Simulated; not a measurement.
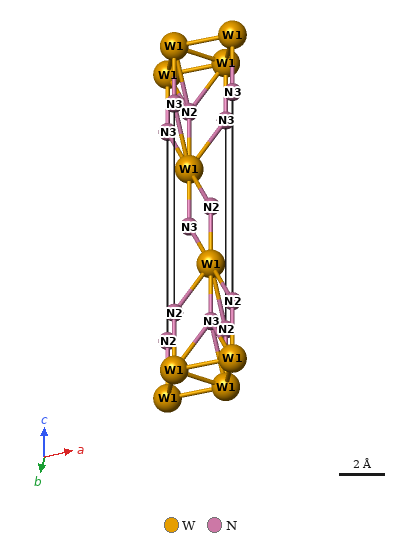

**Figure 1.** The structure as given in the input (ball-and-stick view of the cell 3 times as large as that of the calculation, set on its symmetry axes, seen at an oblique angle; atoms are numbered from 1 in the order of the input). An atom can appear more than once, as a periodic image.

WN2: field-gradient calculation

- system: WN2 (R-3m, 3 atoms in the cell)
- method: DFT, LDA, PAW with the program's default frozen-core files, scalar-relativistic, no spin polarisation

The structure derives from an entry of the Crystallography Open Database. Its volume is 0.96 times that of the source entry. It belongs to a series of runs on one base structure; here: volume scaled by 0.96, PAW files. Figures and captions count atoms from 1; the log counts them from 0 in places.

The input
```yaml
crystal:
  lattice:
    - [1.4254698492, 0.8229954012, 5.3927870242]
    - [-1.4254698492, 0.8229954012, 5.3927870242]
    - [0.0, -1.6459908023, 5.3927870242]
  atoms:
    - { symbol: W, position: [0.0, 0.0, 0.0] }
    - { symbol: "N", position: [0.177, 0.177, 0.177] }
    - { symbol: "N", position: [0.823, 0.823, 0.823] }
kpoints:
  mp_grid: { grid: [16, 16, 16] }
scf:
  occupations: { method: fermi_dirac, width: 0.08 }
hamiltonian:
  xc: lda
  pseudopotentials: { kind: paw }
output:
  forces: true
  stress: true
  eigenvalues: true
  efg: { contact_densities: true }
  write_density: true
  write_potential: true
  elf: true
  volumetric_format: npy
```

Run as:
```bash
dft run input.yaml --threads 1 --pin off --max-ram 4096MiB --backend cpu --events-out ev --progress --plain --runs-dir out
```

The program's output
```
basis.fft_grid_basis auto: the FFT boxes are laid along the combinations [[1, -1, 0], [0, 1, 0], [0, -1, 1]] of the cell's own vectors, 2.851, 5.638 and 2.851 Å long. The dense box has 20×40×20 points. Along the cell's own vectors, as sized, it would have 40×40×40, 4.00 times as many. Of the 12 symmetry operations that the crystal satisfies within crystal.symmetry.tolerance (time reversal apart; of a slab, those that keep its plane) the dense box along the cell's own vectors carries 12, and the one as laid loses 8 of those. basis.fft_grid_basis: typed keeps the cell's own vectors: state it where this run's energies or levels are differenced outside the engine with another run's, or held beside a run that keeps those vectors. Those combinations have planes normal to reciprocal vector 3, as the cell's own vectors have. Each planar average written beside output.write_density, output.write_potential has a row for each plane of the box: 20. The volumetric files lie along those combinations, not along the cell's own vectors: a cube or XSF file states them, and fields.json those of NumPy files.
W: output.efg is read without spin–orbit coupling, which moves field gradients at and beside such atoms by some per cent and up to a factor of two; PAW files take it under magnetization.noncollinear and magnetization.spin_orbit
Engine: dft, aarch64-unknown-linux-gnu
Pseudopotentials: kind: paw
Pseudopotential: W, paw, valence charge 14, recommended cutoff 420 eV (normal), W.paw
Pseudopotential: N, paw, valence charge 5, recommended cutoff 420 eV (normal), N.paw
Functional definition: SPW92
  exchange = slater_x
  correlation = pw_c
Crystal: 3 atoms, lattice volume = 37.959 Å³
Basis set: ecut = 420 eV, 757 PW (Γ), FFT grids on a1−a2, a2, −a2+a3
Bands: 16, of which v1, the nominal top of the filled ones, is band 12 counted from 1 (11 counted from 0)
Symmetry: 12 space group operations
Space group: R-3m (ITA 166), of the structure as read, at distance tolerance 3.4e-5 Å
k-points: 417 of 4096
Non-local potential: W, projectors of the file, l = 0: 3, l = 1: 2, l = 2: 2, l = 3: 1
Non-local potential: N, projectors of the file, l = 0: 2, l = 1: 2, l = 2: 1
PAW form: soft (Blöchl's): semilocal exchange-correlation on the pseudo side does not see the compensation charge
PAW frozen core: W, regenerated for the run's functional, and the local potential with it (the file was generated under x = pbe(κ = 0.804, μ = 0.2195149727645171), c = pbe(β = 0.06672455060314922))
PAW frozen core: N, regenerated for the run's functional, and the local potential with it (the file was generated under x = pbe(κ = 0.804, μ = 0.2195149727645171), c = pbe(β = 0.06672455060314922))
PAW one-centre angular grid: W, 590 points (default); XC on 64 Gauss nodes
PAW one-centre angular grid: N, 110 points (default); XC on 64 Gauss nodes
Initial density: superposition of atomic densities (neutral atoms: chi_scale 0, normalization atom), corrected by the library's trained network
Initial wavefunctions: pseudopotential atomic-orbital guess
Functional: x = slater, c = lda
SCF iter   1: F=—  HF=-10869.270925 eV  |F-HF|=—  |Δ(HF+E_count)|=         —  Δρ=1.29e-2  dr2=4.11e-2  ethr=1.77e-3  ⟨swp⟩=5.1  Hψ=29094  notcnv=0
preconditioner: auto → none  [metal: Δε(μ)=0.005 eV  Ē_g=8.278 eV  σ=0.080 eV  W_gap=0.02  n_scr=4 (ndim 8)  ℏωp=24.1 eV  f_vac=0.000  D(μ)=2.35/eV (n_scr^D=28)  sad-step TF]
SCF iter   2: F=—  HF=-10869.264920 eV  |F-HF|=—  |Δ(HF+E_count)|=   6.01e-3  Δρ=6.00e-3  dr2=1.16e-2  ethr=1.71e-4  ⟨swp⟩=1.0  Hψ=10008  notcnv=0
SCF iter   3: F=—  HF=-10869.262937 eV  |F-HF|=—  |Δ(HF+E_count)|=   1.98e-3  Δρ=6.66e-4  dr2=7.30e-5  ethr=4.83e-5  ⟨swp⟩=1.4  Hψ=7102  notcnv=0
SCF iter   4: F=—  HF=-10869.262941 eV  |F-HF|=—  |Δ(HF+E_count)|=   3.47e-6  Δρ=1.92e-4  dr2=2.56e-5  ethr=3.04e-7  ⟨swp⟩=2.1  Hψ=9449  notcnv=0
iter 5 did not close the SCF: its close was put off for the readings that it lacked (scf_convergence_deferred on its scf_iter line)
SCF iter   5: F=-10869.262939 eV  HF=-10869.262939 eV  |F-HF|=4.89e-8  |Δ(HF+E_count)|=   2.22e-6  Δρ=1.93e-5  dr2=8.23e-8  ethr=1.07e-7  ⟨swp⟩=1.0  Hψ=6681  notcnv=0
SCF iter   6: F=-10869.262939 eV  HF=-10869.262939 eV  |F-HF|=7.97e-9  |Δ(HF+E_count)|=   2.92e-8  Δρ=5.45e-6  dr2=1.06e-8  ethr=3.43e-10  ⟨swp⟩=6.2  Hψ=41142  notcnv=0
SCF 1 converged in 6 iterations: F = -10869.262939 eV  dr2 = 1.06e-8
  greatest PAW one-centre occupation: 1.000 electrons in one spin orbital (limit 2), on the W atom at site 0 (counted from 0), in its partial waves of l = 0
```

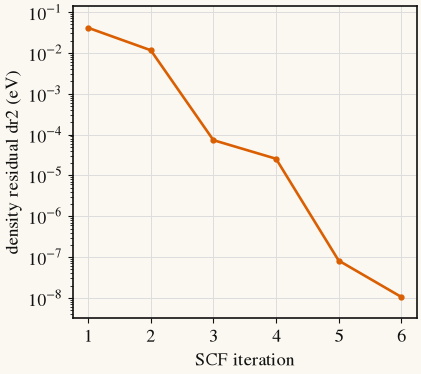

**Figure 2.** Convergence of the self-consistent field: density residual dr2 against the SCF iteration. The residual falls at every step.

```
SCF converged after 6 iterations
Free energy (F): -10869.262939 eV
Harris-Foulkes:  -10869.262939 eV  (|F-HF|=7.97e-9)
Internal energy: -10869.214584 eV  (E = F + TS)
E sigma→0 (E₀):  -10869.238761 eV
Entropy (-TS):   -0.048355 eV (-16.118 meV/atom)
Fermi energy:    12.214142 eV
--- Per-component energies (eV) ---
  E_band       = -191.064039
  E_kinetic    = 686.930767
  E_local      = -1219.793172  (includes V_loc(G=0)·N_el)
  E_nonlocal   = 104.309109
  E_hartree    = 391.837516
  E_xc         = -376.110663
  E_vxc        = -380.678066  (∫ρ·V_xc dr)
  E_paw        = -8541.460461  (= ΣΔE_a)
  E_vpaw       = -165.509493  (= ΣTr[D̂ρ^β])
  E_aug_tail   = 0.000085  (compensation charges beyond the density's cutoff)
  E_ewald      = -1915.371006
  E_core_change = 0.443241  (= ΣΔE_core)
  E_smearing   = -0.048355  (= −TS)
  E_closure    = -0.000000  (closes the sum)
  Σ components = -10869.262939   (vs F -10869.262939, Δ=0.00e0)
--- Forces (eV/Å), atoms counted from 1 ---
  atom   1  W     -0.00000000     0.00000000    -0.00000000
  atom   2  N     -0.00000000     0.00000000     0.44733439
  atom   3  N      0.00000000    -0.00000000    -0.44733439
  max |Σ_I F_I| component: 5.35e-29 eV/Å
--- Stress (GPa, compression-positive) ---
      -25.888307       0.000000      -0.000000
        0.000000     -25.888307       0.000000
       -0.000000       0.000000     -21.244100
  P = ⅓ Tr σ = -24.3402 GPa (-243.402 kbar)
--- PAW observables at the nuclei: V_zz in 10²¹ V/m², potentials from the cell's mean, atoms counted from 1 ---
  atom   1  W  V_zz =   +58.680269   η = 0.0000   by run symmetry: allowed
            electrostatic potential = -14807.175780 V   contact ρ = 8788723.762398 e/Å³
  atom   2  N  V_zz =    -7.384281   η = 0.0000   by run symmetry: allowed
            electrostatic potential = -518.232405 V   contact ρ = 1403.474487 e/Å³
  atom   3  N  V_zz =    -7.384281   η = 0.0000   by run symmetry: allowed
            electrostatic potential = -518.232405 V   contact ρ = 1403.474487 e/Å³
--- Band table (eV; the first three rows and the last of 417) ---
  k-point 0: bands = ["-62.1279", "-26.5965", "-25.6919", "-25.6919", "-8.3106", "3.9495", "5.7519", "6.6359", "6.6359", "8.1077", "11.0827", "11.9298", "11.9298", "14.2232", "14.3432", "14.3432"]
  k-point 1: bands = ["-62.1253", "-26.5920", "-25.7258", "-25.6997", "-8.2424", "3.8972", "5.9040", "5.9699", "6.5387", "8.8011", "11.1432", "11.7985", "12.0635", "13.9363", "14.3426", "14.4882"]
  k-point 2: bands = ["-62.1179", "-26.5792", "-25.8216", "-25.7220", "-8.0389", "3.5249", "5.1776", "6.2800", "6.4107", "9.7742", "11.2957", "11.4908", "12.4594", "13.3618", "13.7803", "14.5055"]
  k-point 416: bands = ["-62.1279", "-26.5973", "-25.6919", "-25.6919", "-8.2628", "3.0163", "6.6506", "6.6506", "6.8245", "7.8584", "11.8864", "11.8864", "12.2941", "13.8583", "14.3931", "14.3931"]
```

File rho_z.tsv
```
# z_ang	rho[e/angstrom^3]
# format = dft-planar-average/11
# lattice	1.425469849	0.822995401	5.392787024
# lattice	-1.425469849	0.822995401	5.392787024
# lattice	0.000000000	-1.645990802	5.392787024
# sites	3
# site	74	0.000000000	0.000000000	0.000000000
# site	7	0.000000000	0.000000000	2.863569910
# site	7	0.000000000	0.000000000	13.314791163
0.000000	1.013838e0
0.281919	1.005871e0
0.563839	9.713601e-1
0.845758	8.926381e-1
1.127678	7.696137e-1
1.409597	6.251972e-1
1.691517	4.880295e-1
1.973436	3.775115e-1
2.255356	3.019454e-1
2.537275	2.600501e-1
2.819195	2.467996e-1
3.101114	2.600501e-1
3.383034	3.019454e-1
3.664953	3.775115e-1
3.946873	4.880295e-1
4.228792	6.251972e-1
4.510712	7.696137e-1
4.792631	8.926381e-1
5.074551	9.713601e-1
5.356470	1.005871e0
```

File v_z.tsv
```
# z_ang	v_es[eV]	v_tot[eV]
# format = dft-planar-average/11
# xc	lda
# density_cutoff_ev	1680
# datasets	W=:simpson_from_first_knot:soft:shift=-1894177	N=:simpson_from_first_knot:soft:shift=-528844
# lattice	1.425469849	0.822995401	5.392787024
# lattice	-1.425469849	0.822995401	5.392787024
# lattice	0.000000000	-1.645990802	5.392787024
# sites	3
# site	74	0.000000000	0.000000000	0.000000000
# site	7	0.000000000	0.000000000	2.863569910
# site	7	0.000000000	0.000000000	13.314791163
0.000000	-1.755677e0	-1.602963e1
0.281919	-1.539060e0	-1.570952e1
0.563839	-8.892541e-1	-1.475390e1
0.845758	2.087103e-1	-1.316785e1
1.127678	1.877191e0	-1.087368e1
1.409597	4.131498e0	-7.924340e0
1.691517	6.714327e0	-4.653616e0
1.973436	9.239404e0	-1.514463e0
2.255356	1.128558e1	1.018556e0
2.537275	1.256883e1	2.616257e0
2.819195	1.300284e1	3.159165e0
3.101114	1.256883e1	2.616257e0
3.383034	1.128558e1	1.018556e0
3.664953	9.239404e0	-1.514463e0
3.946873	6.714327e0	-4.653616e0
4.228792	4.131498e0	-7.924340e0
4.510712	1.877191e0	-1.087368e1
4.792631	2.087103e-1	-1.316785e1
5.074551	-8.892541e-1	-1.475390e1
5.356470	-1.539060e0	-1.570952e1
```

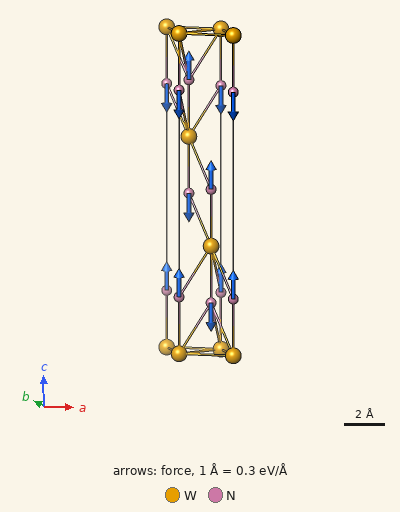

**Figure 3.** Forces on the atoms as blue arrows (ball-and-stick view of the cell 3 times as large as that of the calculation, set on its symmetry axes, seen slightly off an axis). The largest act on N2, N3 (0.45 eV/Å). Atoms are counted from 1 in the order of the input and aren't labelled in the picture. The geometry is not a stationary point of this energy.

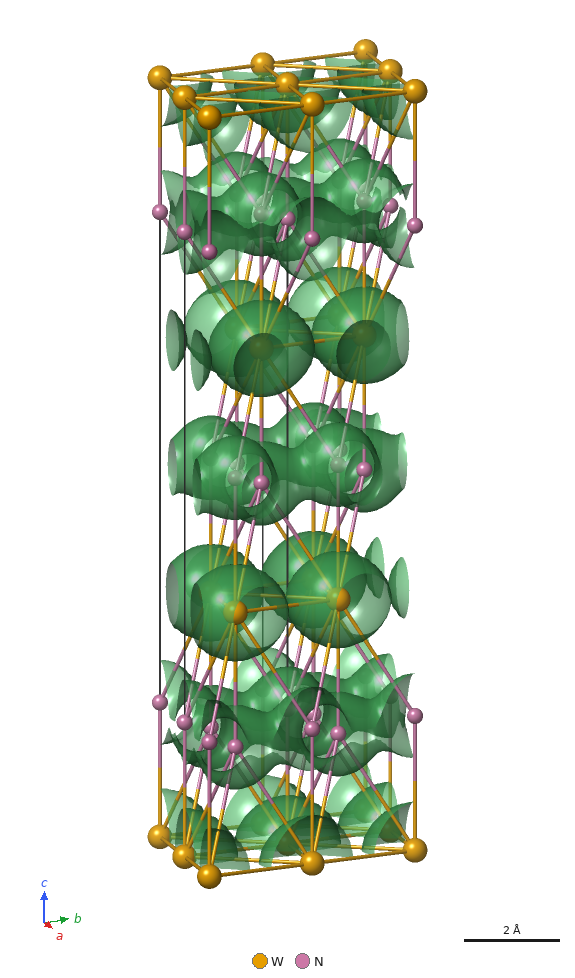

**Figure 4.** Isosurface of the valence electron density at 0.5 e/Å³ (green), seen slightly off an axis. Sticks mark near contacts. The outline is the cell set on symmetry axes. At this value the density is joined into sheets; it holds about 75 % of the electrons treated as valence (semicore included). It is pinched off along the W–W (2.85 Å), W–N (2.86 Å) and W–N (3.02 Å) contacts. On the grid the lowest density along these lines, outside the cores, is 0.37 e/Å³ (W–W, 2.85 Å), 0.16 e/Å³ (W–N, 2.86 Å) and 0.14 e/Å³ (W–N, 3.02 Å). Core electrons are frozen (PAW), so the fields are smoothed inside the atomic spheres.

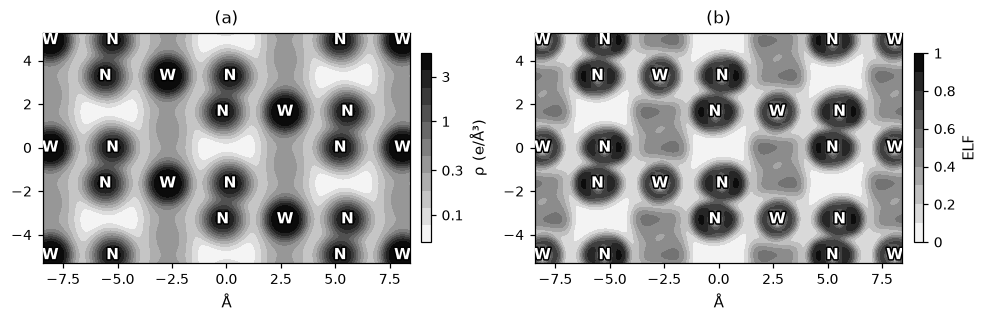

**Figure 5.** (a) valence pseudo-density; (b) electron localisation function on the (110) plane of the conventional cell. The section cuts through W and N sites. W–N (2.86 Å): ρ at the midpoint is about 0.16 e/Å³; the ELF is about 0.15 at the midpoint (no shared pair; the contact is polar). Away from the nuclei the density in this plane falls to 0.05 e/Å³ at its lowest. The ELF has a maximum of about 0.55 in the space between the atoms. The strong features right at W lie inside the PAW spheres (semicore, d or f shells) and say nothing about bonding.

Results in brief

| quantity | value |
| --- | --- |
| outcome | converged |
| space group (tolerance 0.01 Å) | R-3m (166) |
| electrons treated | 24 |
| free energy | −10869.2629 eV |
| Fermi energy | 12.214 eV |
| pressure | −24.34 GPa |
| field gradient V_zz (10²¹ V/m²) | W 58.68, N −7.38, N −7.38 |
| largest force (length of the vector) | 0.447 eV/Å |
| hardware | 1 thread of Arm Neoverse V2, 112 GiB of memory available, shared host |
| wall time | 17 s |
| peak memory | 0.51 GiB |

The program warns: the field gradients leave out spin–orbit coupling. Spin–orbit coupling is left out, which matters for W. The cell is under a tension of 24 GPa at this level, so it is not at its equilibrium volume.
